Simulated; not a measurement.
TiAu

The calculation's input:

```
crystal:
  lattice:
    - [3.3494658121, 0.0, 0.0]
    - [0.0, 3.3494658121, 0.0]
    - [0.0, 0.0, 6.1164664428]
  atoms:
    - { symbol: Ti, position: [0.0, 0.5, 0.8652300846] }
    - { symbol: Ti, position: [0.5, 0.0, 0.1347699154] }
    - { symbol: Au, position: [0.0, 0.5, 0.3594181702] }
    - { symbol: Au, position: [0.5, 0.0, 0.6405818298] }
basis:
  ecutwfc: 420
kpoints:
  mp_grid: { grid: [14, 14, 8] }
hamiltonian:
  xc: pbe
scf:
  occupations: { method: gaussian, width: 0.15 }
output:
  forces: true
  stress: true
  eigenvalues: true
  write_density: true
  write_potential: true
  elf: true
  volumetric_format: npy
```

Launched as:

```sh
dft run input.yaml --threads 1 --pin off --max-ram 2560MiB --backend cpu --events-out ev --progress --plain --runs-dir out
```

Below, planes, directions and counts refer to the conventional cell (a = 3.35 Å, b = 3.35 Å, c = 6.12 Å, α = 90.00°, β = 90.00°, γ = 90.00°).

Space group P4/nmm; a structure from a database of computed crystals, not necessarily the ambient phase; computed without spin polarisation.

The calculation used an electronic-structure code, DFT PBE, scalar-relativistic, plane waves, PAW.

### What can the converged valence pseudo-density and electron localisation function tell about the bonding?

Ti–Au (2.74 Å): the density is about 0.32 e/Å³ at the midpoint, with its minimum of 0.28 e/Å³ about 1.2 Å from Ti; the ELF is about 0.35 at the midpoint.
Ti–Ti (2.89 Å): ρ is about 0.19 e/Å³ halfway; the ELF is about 0.20 at the midpoint; no localised pair shows between them.
Au–Au (2.93 Å): ρ is about 0.27 e/Å³ halfway; the ELF is about 0.20 at the midpoint: no localised pair shows between them.
Ti–Au (3.02 Å): the density is about 0.23 e/Å³ at the midpoint, with its minimum of 0.2 e/Å³ about 1.2 Å from Ti; the ELF is about 0.35 at the midpoint.

### Metal or insulator at this level of theory?

It has no gap at the Fermi level at this level of theory.

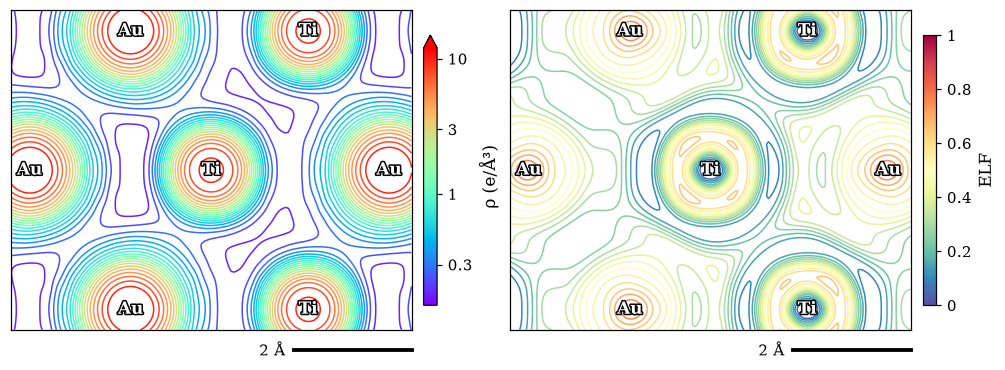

Computed valence pseudo-density and electron localisation function on the (110) plane of the conventional cell, in this order. 

Core electrons are frozen (PAW), and the valence fields are smoothed inside the atomic spheres.

Timing: the PBE single point behind this (4 atoms in its input) took 27 s of wall time on one thread of Arm Neoverse V1, with a peak memory of 0.56 GiB. The host was shared with other jobs. The program was a development build.
